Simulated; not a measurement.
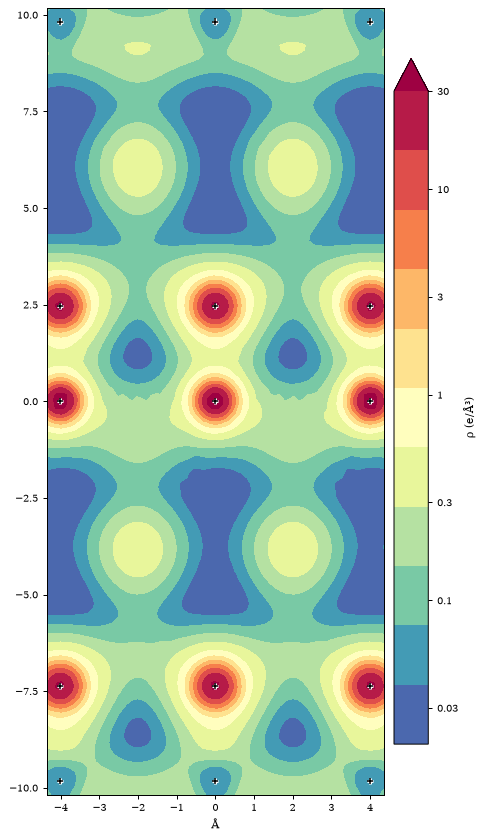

The valence charge density (pseudo) on a plane through atoms (crosses mark nuclei in the plane).

Level of theory: DFT r2SCAN, scalar-relativistic, plane waves, PAW.

Candidates:
A. Si, a = 3.94 Å, b = 3.94 Å, c = 8.98 Å, α = 90.00°, β = 90.00°, γ = 120.00°. Space group R-3m; not relaxed (largest force 1.0 eV/Å).
B. AlGaAs2, a = 4.01 Å, b = 4.01 Å, c = 19.65 Å, α = 90.00°, β = 90.00°, γ = 120.00°. Space group R3m; a cell that goes back to a database of computed crystals (as listed there, or changed since), not necessarily the ambient phase.
C. GaN, a = 3.13 Å, b = 3.13 Å, c = 5.32 Å, α = 90.00°, β = 90.00°, γ = 120.00°. Space group P6₃mc; changed on purpose from its base cell (strain -0.015 along x and y, +0.030 along z, atoms carried along).

### Which system is this?

Candidate B: AlGaAs2 on the (100) plane of the conventional cell, which holds Al, Ga and As. Al–As (2.46 Å): ρ is about 0.49 e/Å³ halfway. Ga–As (2.46 Å): ρ is about 0.49 e/Å³ halfway.

Wall-clock times: r2SCAN single point (2 runs, 2 to 4 atoms), 5.3 to 20 s each on one thread of Intel Xeon at 2.7 GHz; r2SCAN cell relaxation (4 atoms), 2.3 min on one thread of Intel Xeon 6975P-C (Granite Rapids). This isn't a like-for-like benchmark. The hosts were shared, so the times are rough. The program was a development build.
